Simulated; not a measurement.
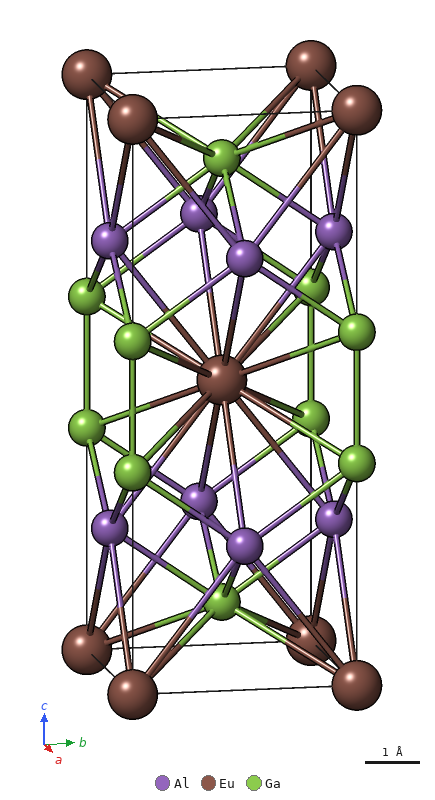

This ball-and-stick model is shown slightly off an axis. The box is the conventional unit cell; atoms on or close to its faces, edges and corners are drawn wherever they repeat.

Bonds shown: Al–Eu up to 3.76 Å, Al–Ga up to 2.93 Å, Eu–Ga up to 3.67 Å, Ga–Ga up to 2.81 Å (cut-off distances).

### Which compound is drawn?

EuAl2Ga2. The cell holds 2 Eu, 4 Al, 4 Ga, counting shared atoms by their share.

### What kind of lattice is this?

Body-centred tetragonal.

### Identify the space group.

I4/mmm (No. 139), with Al on 4d, Eu on 2a and Ga on 4e.

### Which known structure type is this?

ThCr₂Si₂ type.

The structure comes from a structure based on an entry of the Materials Project, with elements exchanged, so it need not be a known form of the compound. Earlier steps of the study, as a rule a relaxation of our own, may have changed the cell and positions, so they can lie some per cent off the listed ones. It was the input of a calculation with the program.

The PBEsol single point behind this (5 atoms in its input) took 3.7 s of wall time on 8 threads of Arm Neoverse V2, with a peak memory of 0.65 GiB. Command: `dft run input.yaml --threads 8 --pin off --max-ram 14336MiB --backend cpu --events-out ev --progress --plain --runs-dir out`. The host was shared, and the program was a development build.
